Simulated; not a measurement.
MnS

Input file:

```
crystal:
  lattice:
    - [0.0, 2.6045, 2.6045]
    - [2.6045, 0.0, 2.6045]
    - [2.6045, 2.6045, 0.0]
  atoms:
    - { symbol: Mn, position: [0.0, 0.0, 0.0], spin: 4.0 }
    - { symbol: S, position: [0.5, 0.5, 0.5] }
hamiltonian:
  xc: pbe
  pseudopotentials: { kind: paw }
magnetization:
  spin_polarized: true
kpoints:
  mp_grid: { grid: [9, 9, 9] }
scf:
  occupations: { method: gaussian, width: 0.03 }
output:
  forces: true
  stress: true
  eigenvalues: true
  write_density: true
  write_potential: true
  elf: true
  volumetric_format: npy
```

Launched as:

```sh
dft run input.yaml --threads 2 --pin off --max-ram 5632MiB --backend cpu --events-out ev --progress --plain --runs-dir out
```

Below, planes, directions and counts refer to the conventional cell (a = 5.21 Å, b = 5.21 Å, c = 5.21 Å, α = 90.00°, β = 90.00°, γ = 90.00°).

Space group Fm-3m; computed pressure about −3 GPa in this cell; spin-polarised.

Method: Kohn-Sham DFT of a periodic cell, PBE, built-in PAW.

The density is the valence pseudo-density of a PAW calculation; it isn't the true density close to the nuclei.

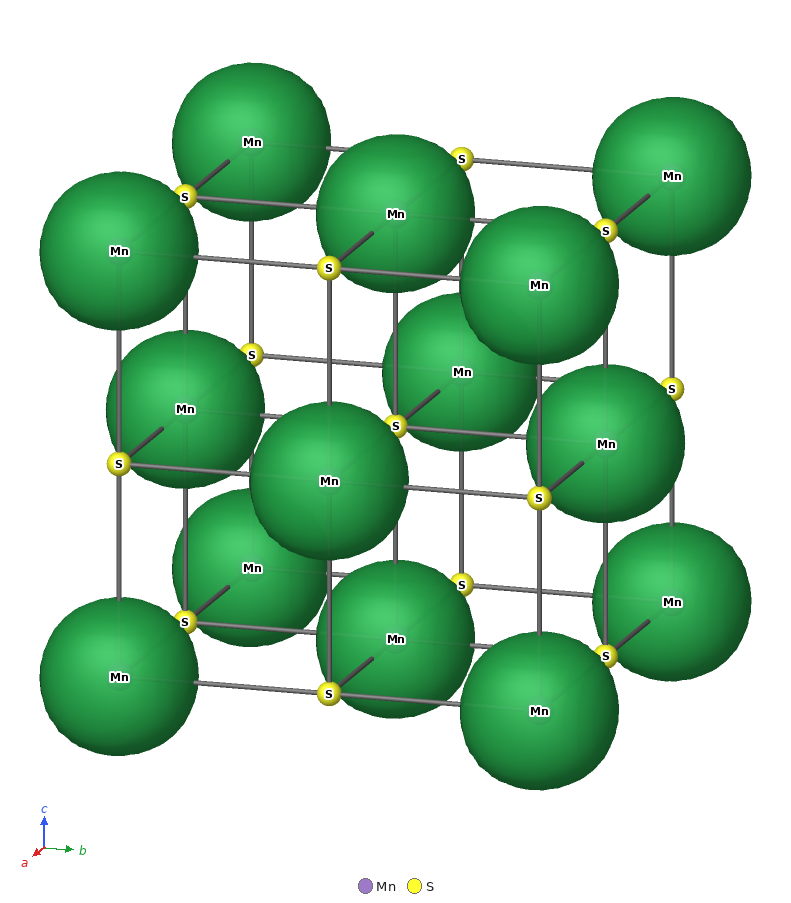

Figure 1. Isosurfaces of the magnetisation density (up minus down) at +0.2 (green) and −0.2 e/Å³ (red), seen slightly off an axis. Sticks mark near contacts.

> Where is the spin, and how is it ordered?

The largest spin moments sit on Mn: +4.2 μB (×4) in one cell of 8 atoms, with smaller moments on S (up to +0.15 μB): parallel main moments, as the calculation's own cell holds one site of this kind. The cell of the calculation (2 atoms) carries 4.7 μB of net spin moment. Only one sign reaches the isovalue.

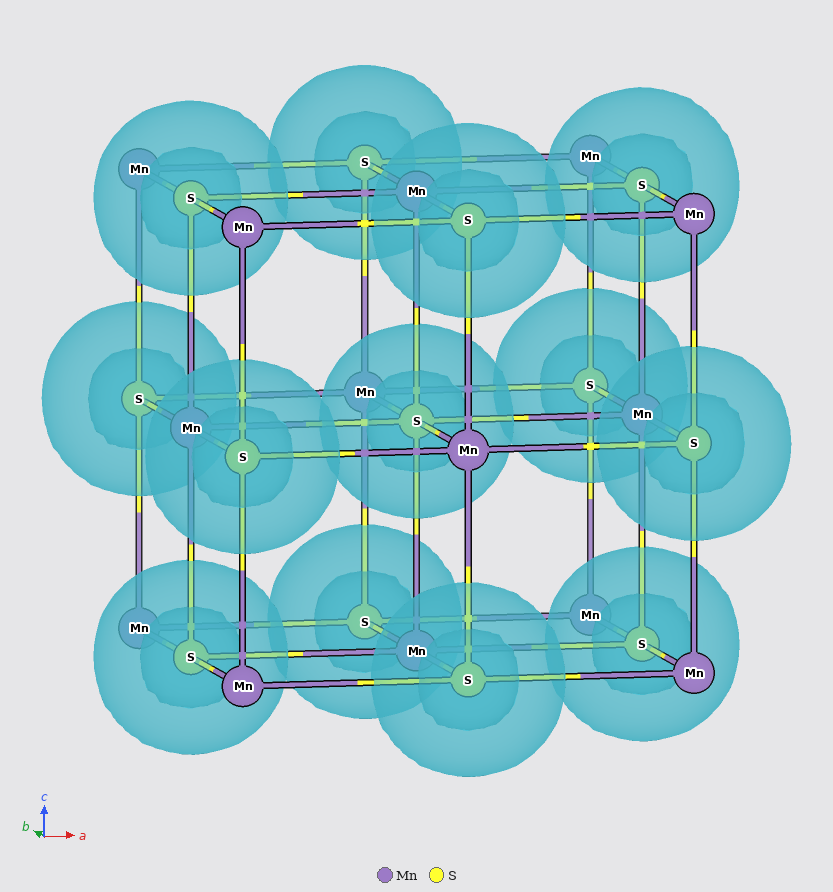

Figure 2. Isosurface of the electron localisation function at 0.75 (cyan), seen slightly off an axis. Core shells and regions of very low density are left out. Sticks mark near contacts.

> Where are the electrons localised?

At this value the surface marks out four regions wrapped around S (the valence shell of each), counted in one cell of 8 atoms. Regions shared between cells count once.


Mn–S (2.60 Å): the ELF peaks at about 0.85 in the valence shell of S, 0.8 Å from its nucleus, and is about 0.40 at the midpoint.

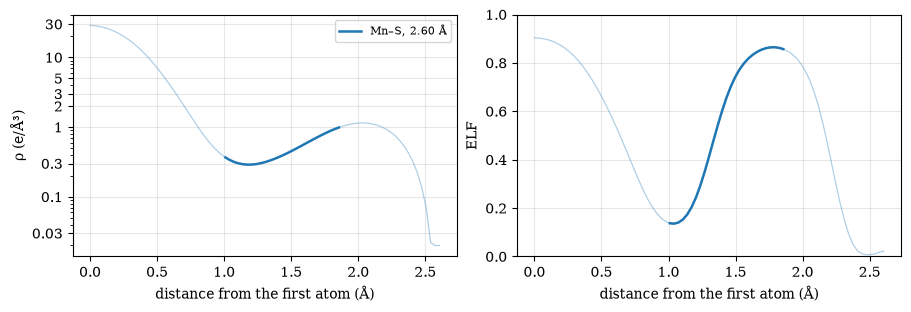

Figure 3. Valence electron density and electron localisation function along straight lines between neighbouring atoms. Thin, pale parts lie inside the atomic spheres.

> What can be read from the curves?

Mn–S (2.60 Å): ρ at the midpoint is about 0.31 e/Å³; the ELF peaks at about 0.85 in the valence shell of S, 0.8 Å from its nucleus, and is about 0.40 at the midpoint.

Time and hardware: the PBE single point behind this (2 atoms in its input) took 2.4 s on 2 threads of Arm Neoverse V1, with a peak memory of 0.32 GiB. The host was shared with other jobs. The program was a development build.
